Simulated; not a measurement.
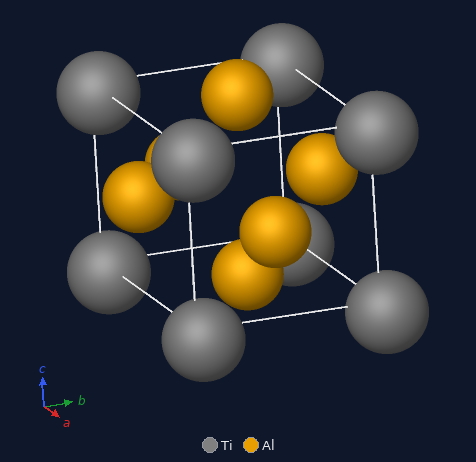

We look at a spheres-only model of the crystal from a general direction. The wireframe shows the simulation cell.

The program read this input:
```yaml
crystal:
  lattice:
    - [4.2000208007, 0.1434187392, 0.0233040374]
    - [0.1434187392, 3.9099549404, -0.1127630062]
    - [0.0233040374, -0.1127630062, 3.844937062]
  atoms:
    - { symbol: Ti, position: [0.0303293196, 0.0190727639, -0.0497106766] }
    - { symbol: Al, position: [0.5002182721, 0.5375806791, 0.0357774841] }
    - { symbol: Al, position: [0.4771584532, -0.0164058325, 0.5443004348] }
    - { symbol: Al, position: [-0.0077060449, 0.4597523895, 0.4696327578] }
basis:
  ecutwfc: 420
kpoints:
  mp_grid: { grid: [12, 12, 12] }
hamiltonian:
  xc: pbesol
scf:
  occupations: { method: gaussian, width: 0.15 }
output:
  forces: true
  stress: true
  eigenvalues: true
```
Run as:
```sh
dft run input.yaml --threads 2 --pin off --max-ram 5120MiB --backend cpu --events-out ev --progress --plain --runs-dir out
```

The calculation used an electronic-structure code, DFT PBEsol, scalar-relativistic, plane waves, PAW, with an energy cutoff of 420 eV, a 12×12×12 mesh of k-points, Gaussian smearing of 0.15 eV, no spin polarisation.

Question: What does the calculation say: metal or gapped?

Answer: No gap: in this calculation bands cross the Fermi level.

Question: How far is the cell from zero pressure?

Answer: The computed pressure is 4.2 GPa (compressed: it would expand). The stress isn't hydrostatic: its largest component is 9.9 GPa in size.

Starting structure: a structure listed in the Materials Project. The cell was then strained or its atoms displaced on purpose. The program was used for an electronic-structure calculation on it.

At this level of theory the run's own cell isn't at rest (compressed, at 4 GPa and forces up to 2.8 eV/Å), so its distances can differ from those at equilibrium, the more so the softer the solid.

Timing: the PBEsol single point behind this (4 atoms in its input) took 30 s on 2 threads of Arm Neoverse V2, with a peak memory of 1.1 GiB. The host was shared, so the time is rough. The program was a development build.
